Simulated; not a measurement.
Crystal: KCl, the end point of a relaxation (final pressure about 3.4 GPa) with the program, DFT LDA, scalar-relativistic, plane waves, PAW; the starting structure was generated, so it need not be a known form of this composition.

```xyz
8
Lattice="6.4336 0.0000 0.0000 0.0000 6.4336 0.0000 0.0000 0.0000 6.4336" Properties=species:S:1:pos:R:3 pbc="T T T"
K     0.0000    0.0000    0.0000
Cl    1.6084    1.6084    4.8252
K     0.0000    3.2168    3.2168
Cl    1.6084    4.8252    1.6084
K     3.2168    0.0000    3.2168
Cl    4.8252    1.6084    1.6084
K     3.2168    3.2168    0.0000
Cl    4.8252    4.8252    4.8252
```

What does its first Brillouin zone look like, and which path through it is standard?

It has a face-centred cubic lattice (cF; extended symbol cF2). The zone is a truncated octahedron in its combinatorial type: 14 faces (6 with 4 edges, 8 with 6 edges), 36 edges, 24 vertices. Path: Γ–X–U | K–Γ–L–W–X.

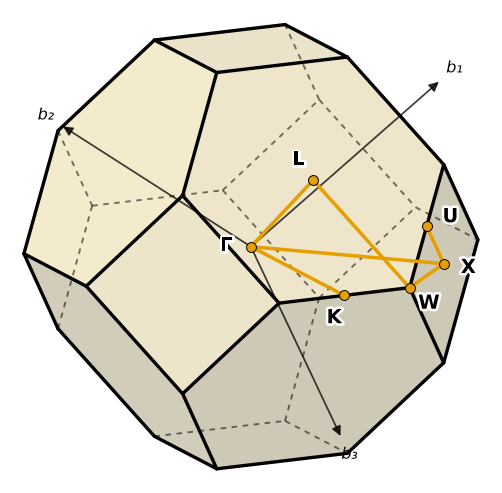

Labels and path follow the convention of Hinuma et al. (2017), as computed by seekpath; the arrows show the directions of the reciprocal primitive vectors b₁, b₂, b₃, in which coordinates are given; lengths include the factor 2π.

```
point   k₁   k₂   k₃  length of k (1/Å)
    Γ    0    0    0              0.000
    X  1/2    0  1/2              0.977
    L  1/2  1/2  1/2              0.846
    W  1/2  1/4  3/4              1.092
    K  3/8  3/8  3/4              1.036
    U  5/8  1/4  5/8              1.036
```

Run time: the LDA elastic-constant run behind this (2 atoms in its input) took 73 s of wall time on one thread of Intel Xeon at 2.5 GHz (Skylake/Cascade Lake), with a peak memory of 0.4 GiB. The command was `dft run input.yaml --threads 1 --pin off --max-ram 2560MiB --backend cpu --events-out ev --progress --plain --runs-dir out`. The host was shared, so the time is rough. The program was a development build.
